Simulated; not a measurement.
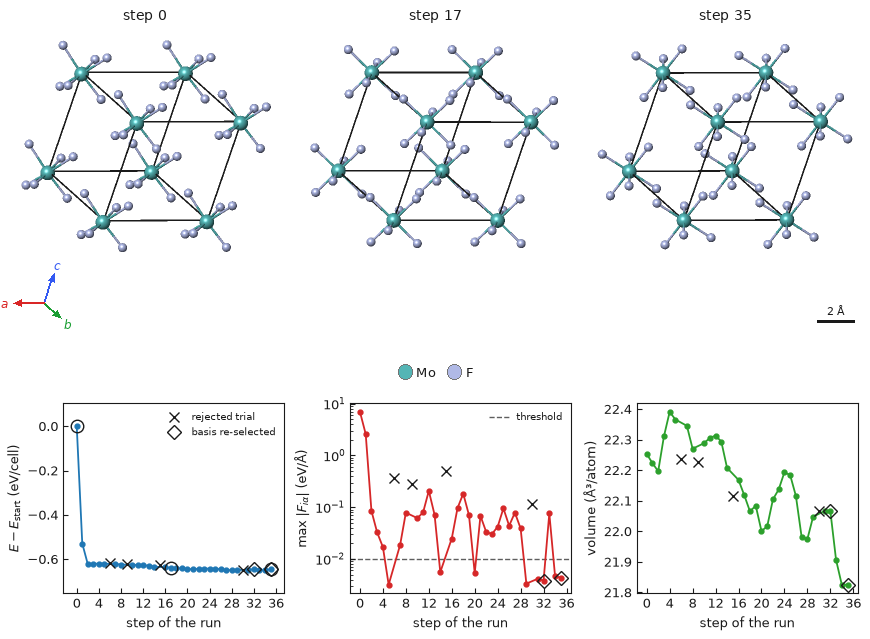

Frames of a relaxation of a crystal of MoF6 (built on the database structure type), marked on the history of the run. A ball-and-stick model of the cell of the calculation, seen from a free direction.

Case: shaken.

The calculation used DFT, PBEsol, plane waves, PAW.

Input file:
```yaml
crystal:
  lattice:
    - [-3.4094291578, 3.4212602763, 3.3804154848]
    - [3.4617983875, -3.3582657577, 3.3697901959]
    - [3.3784197326, 3.3272563325, -3.3174209662]
  atoms:
    - { symbol: Mo, position: [0.0015968297, 0.0008298777, -0.0158880694] }
    - { symbol: F, position: [0.731420324, 0.7285562394, -0.0039650673] }
    - { symbol: F, position: [0.2801461831, 0.2698243792, 0.0044971832] }
    - { symbol: F, position: [-0.0042144458, 0.2695318279, 0.281927745] }
    - { symbol: F, position: [-0.0072556715, 0.7462088346, 0.733380813] }
    - { symbol: F, position: [0.7223007776, -0.0084669447, 0.7214465131] }
    - { symbol: F, position: [0.2791224917, 0.00685929, 0.2794762538] }
kpoints:
  mp_grid: { grid: [4, 4, 4] }
hamiltonian:
  xc: pbesol
scf:
  occupations: { method: fermi_dirac, width: 0.05 }
relax:
  f_tol: 0.01
  cell: {}
  max_steps: 120
```

Launched with:
```bash
dft run input.yaml --threads 4 --pin off --max-ram 4608MiB --backend cpu --events-out ev --progress --plain --runs-dir out
```

Describe the path.

Answer. Over 29 accepted moves (35 points after the start) the energy falls by 0.645 eV per cell of the calculation. Largest force component: 7 eV/Å at the start, 0.0043 eV/Å at the end. The pressure goes from 0.86 to −0.04 GPa. The line search rejected the trial steps at points 6, 9, 15, 30 of the run, counted from 0. The SCF was repeated twice at an unchanged geometry on a basis and grid sized afresh for the cell, which shifted the energy by 5.1 meV per cell of the calculation at most. The atom that moves furthest relative to the cell is F3 (0.78 Å roughly along [−2 1 0]). Largest moves by element: F 0.78 Å, Mo 0.09 Å. The volume changes by −1.9 %, with a 5.895 → 5.841 Å (−0.9 %), b 5.884 → 5.840 Å (−0.7 %), c 5.787 → 5.756 Å (−0.5 %), γ 110.1° → 109.8°. Some distances before and after: Mo1–F5 1.699 → 1.831 Å, Mo1–F4 1.960 → 1.831 Å, Mo1–F7 1.913 → 1.831 Å, Mo1–F3 1.785 → 1.831 Å. Among the angles between lasting bonds that change: F3–Mo1–F6 97.1° → 90.1°, F2–Mo1–F3 174.8° → 179.9°, F2–Mo1–F4 86.4° → 90.1°. The space group (tolerance 0.01 Å) goes from P1 (No. 1) to P-1 (No. 2). Cost: 120 s on 4 threads of Arm Neoverse V2 (shared host), peak memory 0.49 GiB. Energy changes below include the shifts from bases selected anew. From step 0 to 17: F atoms move most (0.58 Å), volume −0.6 %, energy −0.639 eV per cell of the calculation. From step 17 to 35: F atoms move most (0.46 Å), volume −1.3 %, energy −5.7 meV per cell of the calculation.

| step | E − E(0), meV/atom | largest force component, eV/Å | pressure, GPa | volume, Å³/atom | note |
| --- | --- | --- | --- | --- | --- |
| 0 | 0.00 | 6.9610 | 0.86 | 22.253 |  |
| 1 | -75.59 | 2.6023 | 0.43 | 22.223 |  |
| 2 | -88.95 | 0.0850 | -0.15 | 22.197 |  |
| 3 | -88.72 | 0.0325 | 0.08 | 22.311 |  |
| 4 | -88.53 | 0.0170 | 0.04 | 22.391 |  |
| 5 | -88.68 | 0.0032 | 0.00 | 22.366 |  |
| 6 | -88.25 | 0.3614 | -1.01 | 22.237 | rejected |
| 7 | -88.79 | 0.0187 | 0.03 | 22.345 |  |
| 8 | -89.20 | 0.0786 | -0.22 | 22.270 |  |
| 9 | -89.10 | 0.2762 | -0.77 | 22.228 | rejected |
| 10 | -89.32 | 0.0616 | -0.17 | 22.289 |  |
| 11 | -89.50 | 0.0791 | -0.22 | 22.306 |  |
| 13 | -89.93 | 0.0718 | -0.15 | 22.294 |  |
| 14 | -90.56 | 0.0056 | 0.00 | 22.208 |  |
| 15 | -89.75 | 0.4902 | -1.30 | 22.115 | rejected |
| 17 | -91.32 | 0.0959 | -0.28 | 22.118 |  |
| 18 | -91.54 | 0.1831 | -0.47 | 22.065 |  |
| 19 | -91.67 | 0.0703 | -0.09 | 22.084 |  |
| 21 | -92.13 | 0.0681 | -0.19 | 22.016 |  |
| 22 | -91.93 | 0.0333 | -0.10 | 22.105 |  |
| 23 | -91.85 | 0.0303 | -0.10 | 22.137 |  |
| 24 | -91.75 | 0.0419 | -0.15 | 22.193 |  |
| 26 | -92.18 | 0.0438 | -0.05 | 22.116 |  |
| 27 | -92.74 | 0.0785 | -0.19 | 21.981 |  |
| 28 | -92.81 | 0.0389 | 0.01 | 21.975 |  |
| 30 | -92.53 | 0.1141 | -0.34 | 22.065 | rejected |
| 31 | -92.61 | 0.0041 | 0.00 | 22.067 |  |
| 32 | -92.02 | 0.0038 | -0.05 | 22.067 | same geometry, new basis |
| 34 | -92.86 | 0.0047 | 0.00 | 21.825 |  |
| 35 | -92.14 | 0.0043 | -0.04 | 21.825 | same geometry, new basis |
